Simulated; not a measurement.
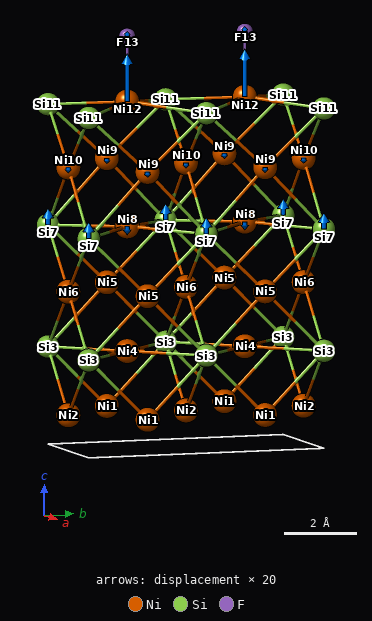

A constrained relaxation of a slab of composition Si$_{3}$Ni$_{9}$F (cut from the Pm-3m phase). The starting structure is drawn; blue arrows show the displacements, 20 times their true length.

Style: ball-and-stick. Shown: the 1 × 2 repeat of the cell, outlined in the plane, without the vacuum, slightly off an axis.

Case: F put at a top Ni site. The slab is the (1 0 0) face of SiNi3 with F on it. 6 atoms are held fixed.

Level of theory: DFT PBEsol, scalar-relativistic, plane waves, PAW.

Input
```yaml
crystal:
  lattice:
    - [3.4612457561, 0.0, 0.0]
    - [0.0, 3.4612457561, 0.0]
    - [0.0, 0.0, 27.6531143902]
  atoms:
    - { symbol: Ni, position: [0.0, 0.5, 0.3073794829] }
    - { symbol: Ni, position: [0.5, 0.0, 0.3073794829] }
    - { symbol: Si, position: [0.0, 0.0, 0.3699627729] }
    - { symbol: Ni, position: [0.5, 0.5, 0.3699627729] }
    - { symbol: Ni, position: [0.0, 0.5, 0.4325460629] }
    - { symbol: Ni, position: [0.5, 0.0, 0.4325460629] }
    - { symbol: Si, position: [0.0, 0.0, 0.4930659245] }
    - { symbol: Ni, position: [0.5, 0.5, 0.4962102221] }
    - { symbol: Ni, position: [0.0, 0.5, 0.5583273396] }
    - { symbol: Ni, position: [0.5, 0.0, 0.5583273396] }
    - { symbol: Si, position: [0.0, 0.0, 0.6154367859] }
    - { symbol: Ni, position: [0.5, 0.5, 0.6225578043] }
    - { symbol: F, position: [0.5, 0.5, 0.6883731759] }
basis:
  ecutwfc: 420
kpoints:
  mp_grid: { grid: [8, 8, 1] }
hamiltonian:
  xc: pbesol
scf:
  occupations: { method: gaussian, width: 0.1 }
output:
  forces: true
  eigenvalues: true
  write_density: true
  write_potential: true
  elf: true
  volumetric_format: npy
relax:
  adjacent_minimum: "off"
  f_tol: 0.03
  max_steps: 70
  constraints: [{ sites: [0, 1, 2, 3, 4, 5] }]
efield:
  axis: 3
  dipole_correction: true
  ramp_width: 0.04
```

Command:
```bash
dft run input.yaml --threads 4 --pin off --max-ram 10240MiB --backend cpu --events-out ev --progress --plain --runs-dir out
```

### Which element moves most?

Nickel: up to 0.068 Å, against 0.024 Å for silicon.

### What happened in the run?

After 3 geometry steps the energy has fallen by 49.1 meV per cell of the calculation. The largest force component left free by the constraints goes from 1.3 to 0.006 eV/Å. The atom that moves furthest is Ni12 (0.068 Å along the normal (+c)). Largest moves by element: Ni 0.068 Å, Si 0.024 Å, F 0.008 Å. The cell stays as it was. Among the contacts that change: Ni12–F13 1.820 → 1.760 Å, Ni10–Ni12 2.480 → 2.535 Å, Si7–Ni10 2.500 → 2.477 Å, Ni5–Si7 2.407 → 2.424 Å. Among the angles between lasting bonds that change: Si11–Ni12–Si11 170.8° → 167.5°.

Limits of the set-up: the cell has an odd number of electrons but was run without spin polarisation; the periodic images lie only 3.5 Å apart, so the values are limited by the cell's size.

Timing: the PBEsol relaxation behind this (13 atoms in its input) took 94 s of wall time on 4 threads of Arm Neoverse V1, with a peak memory of 1.2 GiB. The host was shared, and the program was a development build.
